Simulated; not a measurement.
# TaN: 5 runs along one coordinate

System: TaN (P6₃/mmc, 4 atoms in the cell).
Method: DFT PBE, scalar-relativistic, plane waves, PAW, no spin polarisation.

The 5 runs differ only in the geometry, by a strain of the cell at fixed fractional positions. Against run 3, the strain is εzz = η. The structure derives from an entry of the Crystallography Open Database.

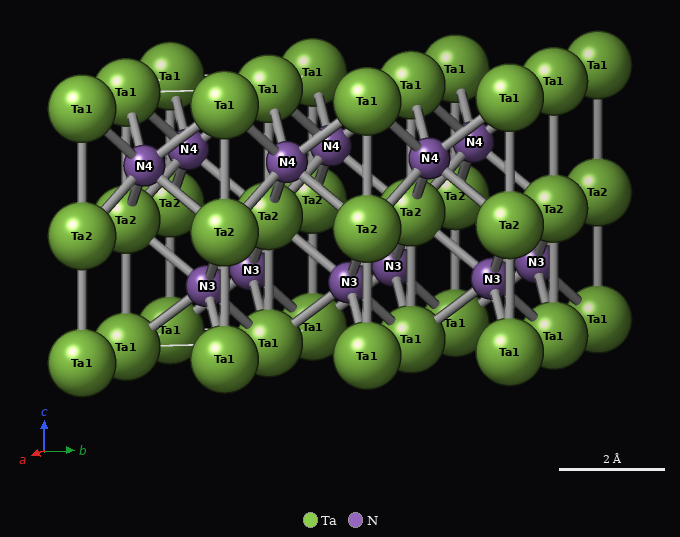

Figure 1. The structure of run 3 (ball-and-stick view of the cell of the calculation, repeated 2 × 3 × 1, seen slightly off an axis; atoms are numbered from 1 in the order of the input).

### Input of run 3
```yaml
crystal:
  lattice:
    - [2.8041618203, 0.0, 0.0]
    - [-1.4020809101, 2.4284753727, 0.0]
    - [0.0, 0.0, 4.918]
  atoms:
    - { symbol: Ta, position: [0.0, 0.0, 0.0] }
    - { symbol: Ta, position: [0.0, 0.0, 0.5] }
    - { symbol: "N", position: [0.3333333333, 0.6666666667, 0.25] }
    - { symbol: "N", position: [0.6666666667, 0.3333333333, 0.75] }
basis:
  ecutwfc: 420
kpoints:
  mp_grid: { grid: [18, 18, 10] }
hamiltonian:
  xc: pbe
scf:
  occupations: { method: gaussian, width: 0.15 }
output:
  forces: true
  stress: true
  eigenvalues: true
```

Command:
```bash
dft run input.yaml --threads 1 --pin off --max-ram 1228MiB --backend cpu --events-out ev --progress --plain --runs-dir out
```

Run 2 differs from it as follows:
```diff
-    - [0.0, 0.0, 4.918]
+    - [0.0, 0.0, 4.72128]
```

### Results, with one run withheld

```csv
run,strain parameter η (%),"free energy per atom, from the lowest run given (meV)",pressure (GPa)
1,−8.0000,2132.05,275.15
2,−4.0000,?,?
3,0.0000,807.98,169.39
4,4.0000,348.28,129.88
5,8.0000,0.00,97.28
```

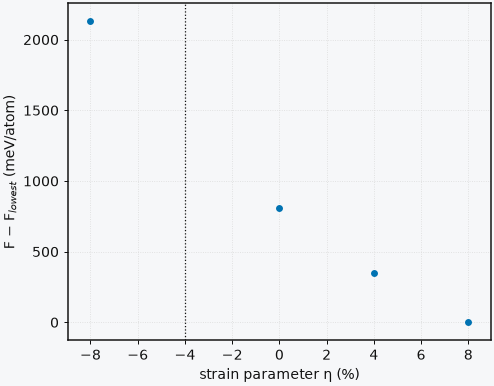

Figure 2. Free energy per atom of the runs given; the dotted line marks run 2.

Fit the runs given and predict run 2.

A quadratic polynomial in the coordinate, fitted to the 4 runs given, misses them by at most 5.12 meV per atom. With x = η − 1.0000, it reads F = 682.71 − 125.13 x + 3.9819 x² (meV per atom). At run 2 it gives 1407.91 meV per atom, and the run itself gives 1395.33. The fit has no minimum inside this range.

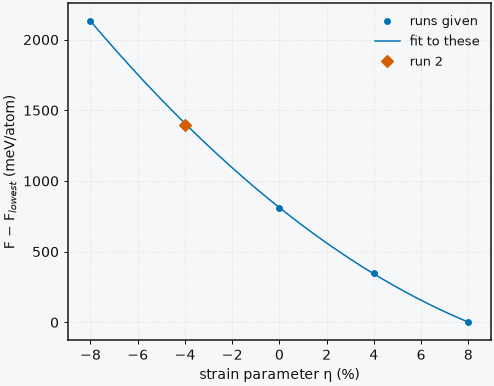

Figure 3. The fit and the withheld run.

### Output, shortened to warnings, some set-up lines, iterations and results (run 2)
```
Basis set: ecut = 420 eV, 627 PW (Γ), exchange–correlation on 40×40×64 points (8 copies of the dense FFT grid, shifted against one another)
Symmetry: 24 space group operations
k-points: 222 of 3240
Initial density: superposition of atomic densities (neutral atoms: chi_scale 0, normalization atom), corrected by the library's trained network
[...]
SCF iter   1: F=—  HF=-20628.392852 eV  |F-HF|=—  |Δ(HF+E_count)|=         —  Δρ=1.56e-2  dr2=3.14e-2  ethr=1.77e-3  ⟨swp⟩=5.0  Hψ=23082  notcnv=0
SCF iter   2: F=—  HF=-20628.388334 eV  |F-HF|=—  |Δ(HF+E_count)|=   4.52e-3  Δρ=9.27e-3  dr2=1.08e-2  ethr=8.73e-5  ⟨swp⟩=1.0  Hψ=6676  notcnv=0
SCF iter   3: F=—  HF=-20628.386698 eV  |F-HF|=—  |Δ(HF+E_count)|=   1.64e-3  Δρ=6.22e-4  dr2=5.11e-5  ethr=3.01e-5  ⟨swp⟩=1.3  Hψ=6061  notcnv=0
SCF iter   4: F=—  HF=-20628.386666 eV  |F-HF|=—  |Δ(HF+E_count)|=   3.29e-5  Δρ=2.09e-4  dr2=4.89e-6  ethr=1.42e-7  ⟨swp⟩=2.3  Hψ=8534  notcnv=0
SCF iter   5: F=—  HF=-20628.386667 eV  |F-HF|=—  |Δ(HF+E_count)|=   1.86e-6  Δρ=2.64e-5  dr2=1.82e-7  ethr=1.36e-8  ⟨swp⟩=2.6  Hψ=7832  notcnv=0
SCF iter   6: F=-20628.386667 eV  HF=-20628.386667 eV  |F-HF|=5.36e-9  |Δ(HF+E_count)|=   3.72e-9  Δρ=6.45e-6  dr2=1.07e-8  ethr=2.78e-10  ⟨swp⟩=5.7  Hψ=19580  notcnv=0
SCF 1 converged in 6 iterations: F = -20628.386667 eV  dr2 = 1.07e-8
SCF converged after 6 iterations
Free energy (F): -20628.386667 eV
Harris-Foulkes:  -20628.386667 eV  (|F-HF|=5.36e-9)
Internal energy: -20628.372294 eV  (E = F + TS)
E sigma→0 (E₀):  -20628.379481 eV
Entropy (-TS):   -0.014373 eV (-3.593 meV/atom)
Fermi energy:    28.237387 eV
--- Per-component energies (eV) ---
  E_band       = 148.243389
  E_kinetic    = 1063.111092
  E_local      = -851.300141  (includes V_loc(G=0)·N_el)
  E_nonlocal   = 135.023055
  E_hartree    = 332.682172
  E_xc         = -575.940135
  E_vxc        = -585.916913  (∫ρ·V_xc dr)
  E_paw        = -17059.387867  (= ΣΔE_a)
  E_vpaw       = -278.036999  (= ΣTr[D̂ρ^β])
  E_aug_tail   = 0.000396  (compensation charges beyond the density's cutoff)
  E_ewald      = -3672.560866
  E_smearing   = -0.014373  (= −TS)
  E_closure    = 0.000000  (closes the sum)
  Σ components = -20628.386667   (vs F -20628.386667, Δ=0.00e0)
--- Forces (eV/Å), atoms counted from 1 ---
  atom   1  Ta     0.00000000    -0.00000000     0.00000000
  atom   2  Ta    -0.00000000     0.00000000     0.00000000
  atom   3  N      0.00000000     0.00000000     0.00000000
  atom   4  N     -0.00000000     0.00000000    -0.00000000
  max |Σ_I F_I| component: 3.70e-17 eV/Å
--- Stress (GPa, compression-positive) ---
      168.503048       0.000000       0.000000
        0.000000     168.503048      -0.000000
        0.000000      -0.000000     314.499097
  P = ⅓ Tr σ = 217.1684 GPa (2171.684 kbar)
```

Notes: Spin–orbit coupling is left out, which matters for Ta.

Timing: 5 timed runs behind this (PBE single point; inputs of 4 atoms) took 9.3 to 10 s of wall time each (median 9.7 s), on one thread (processor not recorded). The program was a development build.
